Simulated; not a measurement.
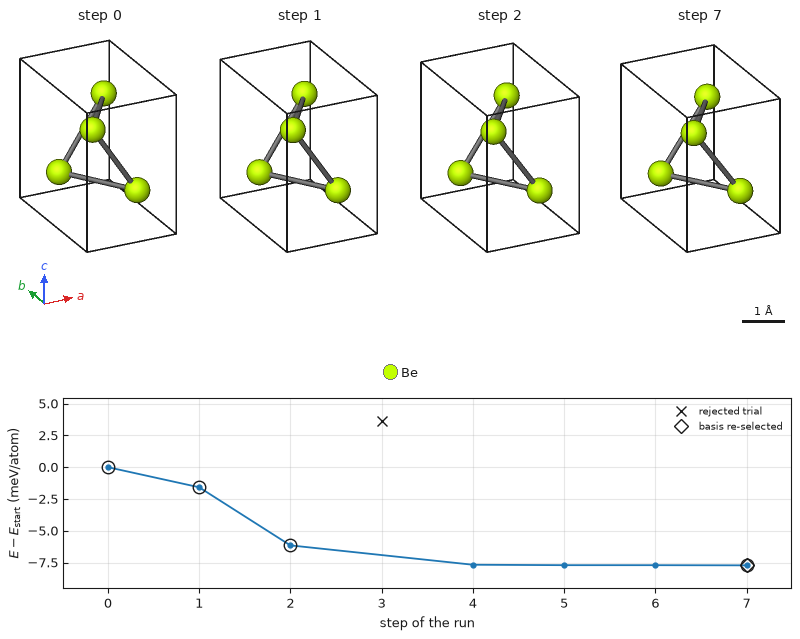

Frames of a relaxation of a crystal of Be (set up in Cmme), marked on the history of the run. Style: ball-and-stick. Shown: the cell of the calculation, from a free direction.

Method: DFT PBE, scalar-relativistic, plane waves, PAW. Settings: plane-wave cutoff 420 eV; k-point mesh 14 × 10 × 10; occupations gaussian; smearing width 0.1 eV; no spin polarisation; cell and atoms relaxed; force threshold 0.02 eV/Å; at most 70 steps.

> Describe the path.

No atom moves by more than 0.005 Å relative to the cell. The volume changes by −0.8 %, with a 2.398 → 2.497 Å (+4.1 %), b 3.592 → 3.539 Å (−1.5 %), c 3.657 → 3.539 Å (−3.2 %). Some distances before and after: Be–Be 2.186 → 2.165 Å, Be–Be 2.160 → 2.165 Å. The space group (tolerance 0.01 Å) goes from Fmmm (No. 69) to Im-3m (No. 229). Over 5 accepted moves (7 points after the start) the energy falls by 7.7 meV per atom. Largest force component: 0.0041 eV/Å at the start, 0.00039 eV/Å at the end. Pressure: 0.03 GPa at the start and 0.00 GPa at the end. The line search rejected the trial step at point 3 of the run, counted from 0. At 1 point the geometry stayed and the basis and grid were re-selected for the new cell (energy shift of less than 0.05 meV per atom at most each time). Cost: 36 s on 2 threads of Arm Neoverse V2, with other jobs on the host, peak memory 0.4 GiB. Energy changes below include the shifts from bases selected anew. From step 0 to 1: energy −1.6 meV per atom. From step 1 to 2: volume −0.2 %, energy −4.6 meV per atom. From step 2 to 7: volume −0.6 %, energy −1.6 meV per atom.

| step | E − E(0), meV/atom | largest force component, eV/Å | pressure, GPa | volume, Å³/atom | note |
| --- | --- | --- | --- | --- | --- |
| 0 | 0.00 | 0.0041 | 0.03 | 7.877 |  |
| 1 | -1.58 | 0.0025 | -0.21 | 7.876 |  |
| 2 | -6.15 | 0.0058 | -0.60 | 7.860 |  |
| 3 | 3.64 | 0.0231 | 2.24 | 7.693 | rejected |
| 4 | -7.67 | 0.0015 | -0.19 | 7.827 |  |
| 5 | -7.71 | 0.0004 | -0.01 | 7.816 |  |
| 6 | -7.71 | 0.0004 | 0.00 | 7.816 |  |
| 7 | -7.72 | 0.0004 | 0.00 | 7.816 | same geometry, new basis |
